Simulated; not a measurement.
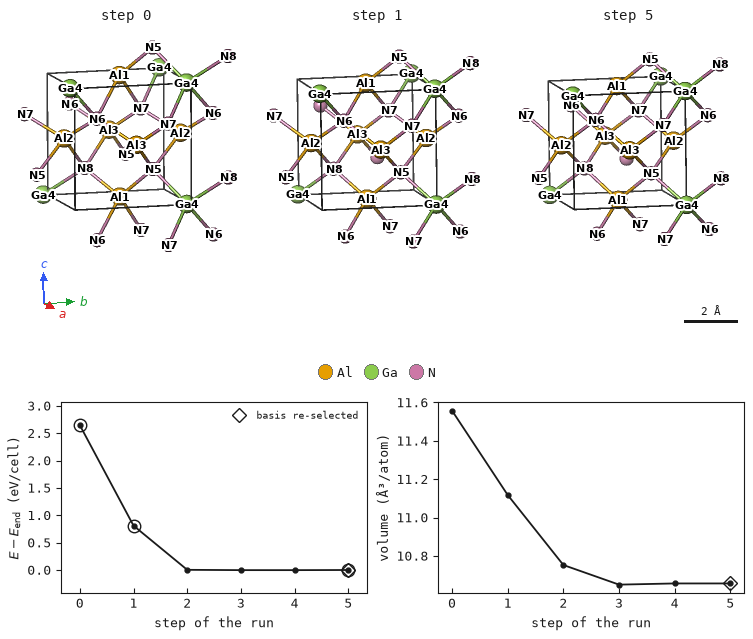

Frames of a relaxation of a crystal of Al3GaN4 (set up in P1), marked on the history of the run. The picture is a ball-and-stick view of the cell of the calculation, seen slightly off an axis.

Case: all atoms moved at random, sigma 0.1 Å for each component, cell strained at random, sigma 0.06; relaxed back.

Computed with an electronic-structure code, DFT r2SCAN, scalar-relativistic, plane waves, PAW. Settings: plane-wave cutoff 500 eV; k-point mesh 6 × 6 × 6; occupations gaussian; smearing width 0.05 eV; no spin polarisation; cell and atoms relaxed; force threshold 0.01 eV/Å; at most 80 steps.

Q: Describe the path.

A: After 4 accepted moves (5 points after the start) the energy has fallen by 2.646 eV per cell of the calculation. The largest force component goes from 3.5 to 0.0024 eV/Å. Pressure: −7.50 GPa at the start and 0.02 GPa at the end. The SCF was repeated once at an unchanged geometry on a basis and grid sized afresh for the cell, which shifted the energy by 2.4 meV per cell of the calculation at most. The atom that moves furthest relative to the cell is Ga4 (0.27 Å along [2 1 0]). Largest moves by element: Ga 0.27 Å, Al 0.21 Å, N 0.18 Å. The volume changes by −7.8 %, with a 4.353 → 4.401 Å (+1.1 %), b 4.537 → 4.401 Å (−3.0 %), c 4.689 → 4.401 Å (−6.1 %), α 88.7° → 90.0°, β 90.8° → 90.0°, γ 87.0° → 90.0°. Some distances before and after: Al1–N6 2.306 → 1.892 Å, Ga4–N8 2.268 → 1.948 Å, Ga4–N7 2.214 → 1.948 Å, Al3–N8 2.058 → 1.892 Å. Bond angles that change, for instance: N5–Ga4–N6 130.6° → 109.5°, Al1–N7–Ga4 92.3° → 108.3°, N6–Al1–N7 91.5° → 107.0°. The space group (tolerance 0.01 Å) goes from P1 (No. 1) to P-43m (No. 215). The run took 3.4 min on 2 threads of Arm Neoverse V2, on a shared host, peak memory 0.7 GiB. Energy changes below include the shifts from bases selected anew. From step 0 to 1: Ga4 moves most (0.16 Å), volume −3.8 %, energy −1.836 eV per cell of the calculation. From step 1 to 5: Ga4 moves most (0.12 Å), volume −4.1 %, energy −0.810 eV per cell of the calculation.
